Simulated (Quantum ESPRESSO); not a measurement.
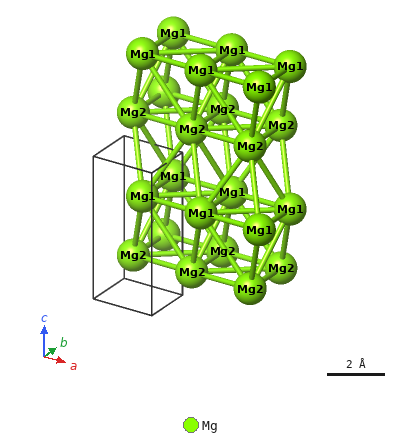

**Figure 1.** The structure (ball-and-stick view of the cell of the calculation, repeated 3 × 2 × 2, seen slightly off an axis; atoms are numbered from 1 in the order of the input). Near neighbours in the crystal (not all of them lie inside the picture): Mg has 12 Mg at 3.20 to 3.21 Å.

**Electronic-structure run of Mg**

The run: band-structure run of Mg (2 atoms in the cell). Method and program: Kohn-Sham DFT of a periodic cell, r2SCAN, SG15 PBE 1.2, no spin polarisation (Quantum ESPRESSO 7.5).

The structure derives from an entry of the Crystallography Open Database.

### The program's output
```
This program is part of the open-source Quantum ESPRESSO suite
     for quantum simulation of materials; please cite
         "P. Giannozzi et al., J. Phys.:Condens. Matter 21 395502 (2009);
         "P. Giannozzi et al., J. Phys.:Condens. Matter 29 465901 (2017);
         "P. Giannozzi et al., J. Chem. Phys. 152 154105 (2020);
          URL
     in publications or presentations arising from this work. More details at

     IMPORTANT: XC functional enforced from input :
     Exchange-correlation= R2SCAN
                           (   0   0   0   0   0 497 498)
     Any further DFT definition will be discarded
     Please, verify this is what you really want

     G-vector sticks info
     --------------------
     sticks:   dense  smooth     PW     G-vecs:    dense   smooth      PW
     Sum         703     703    223                24791    24791    4475

     Using Slab Decomposition

     bravais-lattice index     =            0
     lattice parameter (alat)  =       8.0000  a.u.
     unit-cell volume          =     313.6249 (a.u.)^3
     number of atoms/cell      =            2
     number of atomic types    =            1
     number of electrons       =        20.00
     number of Kohn-Sham states=           16
     kinetic-energy cutoff     =      70.0000  Ry
     charge density cutoff     =     280.0000  Ry
     scf convergence threshold =      1.0E-08
     mixing beta               =       0.5000
     number of iterations used =            8  plain     mixing
     Exchange-correlation= R2SCAN
                           (   0   0   0   0   0 497 498)

     celldm(1)=   8.000000  celldm(2)=   0.000000  celldm(3)=   0.000000
     celldm(4)=   0.000000  celldm(5)=   0.000000  celldm(6)=   0.000000

     crystal axes: (cart. coord. in units of alat)
               a(1) = (   0.758087   0.000000   0.000000 )
               a(2) = (  -0.379044   0.656523   0.000000 )
               a(3) = (   0.000000   0.000000   1.230755 )

     reciprocal axes: (cart. coord. in units 2 pi/alat)
               b(1) = (  1.319109  0.761588 -0.000000 )
               b(2) = (  0.000000  1.523176  0.000000 )
               b(3) = (  0.000000 -0.000000  0.812509 )

     PseudoPot. # 1 for Mg read from file:
     Mg_ONCV_PBE-1.2.upf
     Pseudo is Norm-conserving, Zval = 10.0
     Generated using ONCVPSP code by D. R. Hamann
     Using radial grid of  602 points,  4 beta functions with:
                l(1) =   0
                l(2) =   0
                l(3) =   1
                l(4) =   1

     atomic species   valence    mass     pseudopotential
     Mg               10.00    24.30500     Mg( 1.00)

     No symmetry found

   Cartesian axes

     site n.     atom                  positions (alat units)
         1        Mg     tau(   1) = (   0.3790436   0.2188409   0.9230663  )
         2        Mg     tau(   2) = (  -0.0000000   0.4376819   0.3076888  )

     number of k points=   132  Fermi-Dirac smearing, width (Ry)=  0.0037

     Number of k-points >= 100: set verbosity='high' to print them.

     Dense  grid:    24791 G-vectors     FFT dimensions: (  36,  36,  54)

     WARNING: libxc functional with ID  497 depends
      on external parameters: check the user_guide of
      QE if you need to modify them or to check their
      default values.

     WARNING: libxc functional with ID  498 depends
      on external parameters: check the user_guide of
      QE if you need to modify them or to check their
      default values.

     Initial potential from superposition of free atoms

     starting charge      19.8692, renormalised to      20.0000
     Starting wfcs are random

     Self-consistent Calculation

     iteration #  1     ecut=    70.00 Ry     beta= 0.50
     Davidson diagonalization with overlap
     ethr =  1.00E-02,  avg # of iterations =  8.0

     total energy              =    -217.41000270 Ry
     estimated scf accuracy    <      46.94312802 Ry

     iteration #  2     ecut=    70.00 Ry     beta= 0.50
     Davidson diagonalization with overlap
     ethr =  1.00E-02,  avg # of iterations =  1.0

     total energy              =    -217.50045583 Ry
     estimated scf accuracy    <      10.78684398 Ry

     iteration #  3     ecut=    70.00 Ry     beta= 0.50
     Davidson diagonalization with overlap
     ethr =  1.00E-02,  avg # of iterations =  1.0

     total energy              =    -217.50627744 Ry
     estimated scf accuracy    <       0.02267147 Ry

     iteration #  4     ecut=    70.00 Ry     beta= 0.50
     Davidson diagonalization with overlap
     ethr =  1.13E-04,  avg # of iterations =  2.1

     total energy              =    -217.50646074 Ry
     estimated scf accuracy    <       0.00196915 Ry

     iteration #  5     ecut=    70.00 Ry     beta= 0.50
     Davidson diagonalization with overlap
     ethr =  9.85E-06,  avg # of iterations =  3.6

     total energy              =    -217.50648237 Ry
     estimated scf accuracy    <       0.00005426 Ry

     iteration #  6     ecut=    70.00 Ry     beta= 0.50
     Davidson diagonalization with overlap
     ethr =  2.71E-07,  avg # of iterations =  1.7

     total energy              =    -217.50648353 Ry
     estimated scf accuracy    <       0.00000227 Ry

     iteration #  7     ecut=    70.00 Ry     beta= 0.50
     Davidson diagonalization with overlap
     ethr =  1.13E-08,  avg # of iterations =  1.1

     total energy              =    -217.50648358 Ry
     estimated scf accuracy    <       0.00000004 Ry

     iteration #  8     ecut=    70.00 Ry     beta= 0.50
     Davidson diagonalization with overlap
     ethr =  2.24E-10,  avg # of iterations =  2.0

     total energy              =    -217.50648358 Ry
     estimated scf accuracy    <       0.00000006 Ry

     iteration #  9     ecut=    70.00 Ry     beta= 0.50
     Davidson diagonalization with overlap
     ethr =  2.24E-10,  avg # of iterations =  1.0

     total energy              =    -217.50648358 Ry
     estimated scf accuracy    <       0.00000004 Ry

     iteration # 10     ecut=    70.00 Ry     beta= 0.50
     Davidson diagonalization with overlap
     ethr =  1.96E-10,  avg # of iterations =  1.0

     End of self-consistent calculation

     Number of k-points >= 100: set verbosity='high' to print the bands.

     the Fermi energy is     6.1873 ev

!    total energy              =    -217.50648358 Ry
     estimated scf accuracy    <          5.4E-10 Ry
     smearing contrib. (-TS)   =      -0.00020818 Ry
     internal energy E=F+TS    =    -217.50627541 Ry

     The total energy is F=E-TS. E is the sum of the following terms:
     one-electron contribution =    -148.90470106 Ry
     hartree contribution      =      66.47723678 Ry
     xc contribution           =     -27.96248791 Ry
     ewald contribution        =    -107.11632322 Ry

     convergence has been achieved in  10 iterations

     Forces acting on atoms (cartesian axes, Ry/au):

     atom    1 type  1   force =    -0.00000004   -0.00000006   -0.00000015
     atom    2 type  1   force =     0.00000004    0.00000006    0.00000015

     Total force =     0.000000     Total SCF correction =     0.000013
     SCF correction compared to forces is large: reduce conv_thr to get better values

     Computing stress (Cartesian axis) and pressure

          total   stress  (Ry/bohr**3)                   (kbar)     P=       -6.52
  -0.00006823   0.00000000  -0.00000000          -10.04        0.00       -0.00
   0.00000000  -0.00006823  -0.00000000            0.00      -10.04       -0.00
  -0.00000000  -0.00000000   0.00000357           -0.00       -0.00        0.52

=------------------------------------------------------------------------------=
   JOB DONE.
=------------------------------------------------------------------------------=
```

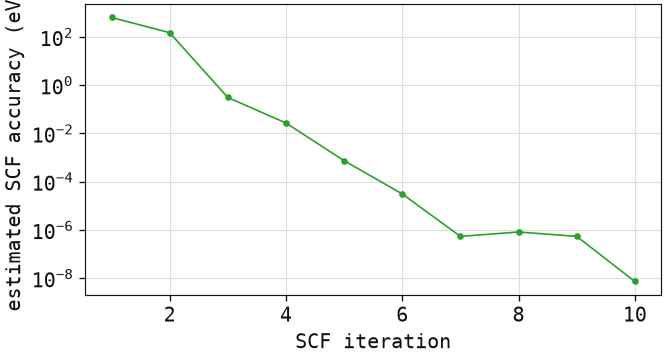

**Figure 2.** Convergence of the self-consistent field: estimated SCF accuracy against the iteration. The field takes 10 iterations in all.

The run was set up as follows.

### Input file
```
&CONTROL
  calculation = 'scf'
  prefix = 'pwscf'
  outdir = './tmp'
  pseudo_dir = './pseudo'
  tprnfor = .true.
  tstress = .true.
  disk_io = 'low'
/
&SYSTEM
  ibrav = 0
  celldm(1) = 8
  nat = 2
  ntyp = 1
  ecutwfc = 70
  nbnd = 16
  input_dft = 'r2scan'
  occupations = 'smearing'
  smearing = 'fd'
  degauss = 0.00367493
  nosym = .true.
/
&ELECTRONS
  conv_thr = 1d-08
  electron_maxstep = 120
  mixing_beta = 0.5
/
ATOMIC_SPECIES
Mg    24.3050 Mg_ONCV_PBE-1.2.upf
CELL_PARAMETERS alat
  0.7580872564702   0.0000000000000   0.0000000000000
 -0.3790436282351   0.6565228223966   0.0000000000000
  0.0000000000000   0.0000000000000   1.2307550033922
ATOMIC_POSITIONS crystal
Mg     0.6666666667    0.3333333333    0.7500000000
Mg     0.3333333333    0.6666666667    0.2500000000
K_POINTS automatic
8 8 4 0 0 0
```

### File bands.in
```
&CONTROL
  calculation = 'bands'
  prefix = 'pwscf'
  outdir = './tmp'
  pseudo_dir = './pseudo'
  disk_io = 'low'
  verbosity = 'high'
/
&SYSTEM
  ibrav = 0
  celldm(1) = 8
  nat = 2
  ntyp = 1
  ecutwfc = 70
  nbnd = 16
  input_dft = 'r2scan'
  occupations = 'smearing'
  smearing = 'fd'
  degauss = 0.00367493
  nosym = .true.
/
&ELECTRONS
  conv_thr = 1d-08
  electron_maxstep = 120
  mixing_beta = 0.5
  diago_full_acc = .true.
  startingwfc = 'random'
/
ATOMIC_SPECIES
Mg    24.3050 Mg_ONCV_PBE-1.2.upf
CELL_PARAMETERS alat
  0.7580872564702   0.0000000000000   0.0000000000000
 -0.3790436282351   0.6565228223966   0.0000000000000
  0.0000000000000   0.0000000000000   1.2307550033922
ATOMIC_POSITIONS crystal
Mg     0.6666666667    0.3333333333    0.7500000000
Mg     0.3333333333    0.6666666667    0.2500000000
K_POINTS crystal
60
 0.0000000000  0.0000000000  0.0000000000 1
 0.0714285714  0.0000000000  0.0000000000 1
 0.1428571429  0.0000000000  0.0000000000 1
 0.2142857143  0.0000000000  0.0000000000 1
 0.2857142857  0.0000000000  0.0000000000 1
 0.3571428571  0.0000000000  0.0000000000 1
 0.4285714286  0.0000000000  0.0000000000 1
 0.5000000000  0.0000000000  0.0000000000 1
 0.4583333333  0.0833333333  0.0000000000 1
 0.4166666667  0.1666666667  0.0000000000 1
 0.3750000000  0.2500000000  0.0000000000 1
 0.3333333333  0.3333333333  0.0000000000 1
 0.2962962963  0.2962962963  0.0000000000 1
 0.2592592593  0.2592592593  0.0000000000 1
 0.2222222222  0.2222222222  0.0000000000 1
 0.1851851852  0.1851851852  0.0000000000 1
 0.1481481481  0.1481481481  0.0000000000 1
 0.1111111111  0.1111111111  0.0000000000 1
 0.0740740741  0.0740740741  0.0000000000 1
 0.0370370370  0.0370370370  0.0000000000 1
 0.0000000000  0.0000000000  0.0000000000 1
 0.0000000000  0.0000000000  0.1250000000 1
 0.0000000000  0.0000000000  0.2500000000 1
 0.0000000000  0.0000000000  0.3750000000 1
 0.0000000000  0.0000000000  0.5000000000 1
 0.0625000000  0.0000000000  0.5000000000 1
 0.1250000000  0.0000000000  0.5000000000 1
 0.1875000000  0.0000000000  0.5000000000 1
 0.2500000000  0.0000000000  0.5000000000 1
 0.3125000000  0.0000000000  0.5000000000 1
 0.3750000000  0.0000000000  0.5000000000 1
 0.4375000000  0.0000000000  0.5000000000 1
 0.5000000000  0.0000000000  0.5000000000 1
 0.4666666667  0.0666666667  0.5000000000 1
 0.4333333333  0.1333333333  0.5000000000 1
 0.4000000000  0.2000000000  0.5000000000 1
 0.3666666667  0.2666666667  0.5000000000 1
 0.3333333333  0.3333333333  0.5000000000 1
 0.3030303030  0.3030303030  0.5000000000 1
 0.2727272727  0.2727272727  0.5000000000 1
 0.2424242424  0.2424242424  0.5000000000 1
 0.2121212121  0.2121212121  0.5000000000 1
 0.1818181818  0.1818181818  0.5000000000 1
 0.1515151515  0.1515151515  0.5000000000 1
 0.1212121212  0.1212121212  0.5000000000 1
 0.0909090909  0.0909090909  0.5000000000 1
 0.0606060606  0.0606060606  0.5000000000 1
 0.0303030303  0.0303030303  0.5000000000 1
 0.0000000000  0.0000000000  0.5000000000 1
 0.5000000000  0.0000000000  0.5000000000 1
 0.5000000000  0.0000000000  0.3750000000 1
 0.5000000000  0.0000000000  0.2500000000 1
 0.5000000000  0.0000000000  0.1250000000 1
 0.5000000000  0.0000000000  0.0000000000 1
 0.3333333333  0.3333333333  0.0000000000 1
 0.3333333333  0.3333333333  0.1000000000 1
 0.3333333333  0.3333333333  0.2000000000 1
 0.3333333333  0.3333333333  0.3000000000 1
 0.3333333333  0.3333333333  0.4000000000 1
 0.3333333333  0.3333333333  0.5000000000 1
```

Launched with:
```bash
OMP_NUM_THREADS=1 pw.x -in pw.in > pw.out
OMP_NUM_THREADS=1 pw.x -in bands.in > bands.out
```

### Summary

- outcome: converged
- space group (tolerance 0.01 Å): P6₃/mmc (194)
- electrons treated: 20
- free energy: −2959.3265 eV
- Fermi energy of the self-consistent step: 6.187 eV
- gap on the k-point mesh: none (metallic)
- pressure: −0.65 GPa
- largest force (length of the vector): under 0.001 eV/Å
- hardware: 1 thread of Arm Neoverse V2, 24 GiB of memory available, shared host
- wall time: 6.8 min
- peak memory: 0.16 GiB

### Remarks

Further notes kept with the run: potentials made for another functional. Notes on the run: SCF correction compared to forces is large. Points of doubt noted for this run: potentials made for another functional.
